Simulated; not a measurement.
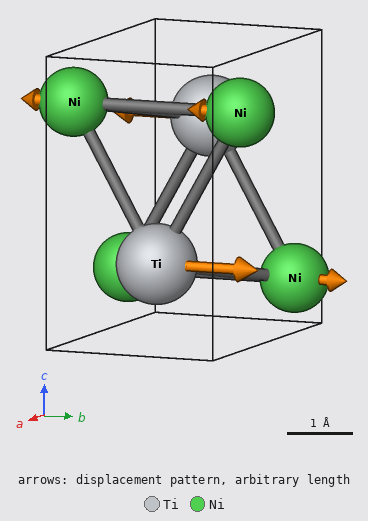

The lowest optical mode of crystalline TiNi, space group Pmma (No. 51), at the zone centre. Displacements are drawn as orange arrows; their common scale and sign are arbitrary. Style: ball-and-stick. Shown: the cell of the calculation, slightly off an axis.

Method: DFT PBE, scalar-relativistic, plane waves, PAW.

Input
```yaml
crystal:
  lattice:
    - [4.241157593, 0.0, 0.0]
    - [0.0, 2.8018241657, 0.0]
    - [0.0, 0.0, 4.5844121099]
  atoms:
    - { symbol: Ti, position: [0.25, 0.5, 0.7205098743] }
    - { symbol: Ti, position: [0.75, 0.5, 0.2794901257] }
    - { symbol: Ni, position: [0.25, 0.0, 0.1861950036] }
    - { symbol: Ni, position: [0.75, 0.0, 0.8138049964] }
basis:
  ecutwfc: 420
kpoints:
  mp_grid: { grid: [12, 16, 10] }
hamiltonian:
  xc: pbe
scf:
  occupations: { method: fermi_dirac, width: 0.15 }
output:
  eigenvalues: true
phonons:
  method: dfpt
  eigenvectors: true
```

Launched with:
```bash
dft run input.yaml --threads 1 --pin off --max-ram 2560MiB --backend cpu --events-out ev --progress --plain --runs-dir out
```

The frequencies depend somewhat on the k-mesh and the smearing.

> Is this crystal at a minimum with respect to the drawn distortion?

Yes: this softest mode has a real frequency, and so have all others here. That speaks for this wave vector alone: the rest of the zone isn't judged here. This is the B₃g mode at 111 cm⁻¹, the lowest optical level, Raman-active by symmetry. All motion is along b; atoms of one kind move against one another, with no net shift of any sublattice; the kinetic energy is shared as Ti 85 %, Ni 15 %.

The PBE phonon run behind this took 21 min of wall time on one thread of Arm Neoverse V2, with a peak memory of 2 GiB. The host was shared with other jobs. The program was a development build.
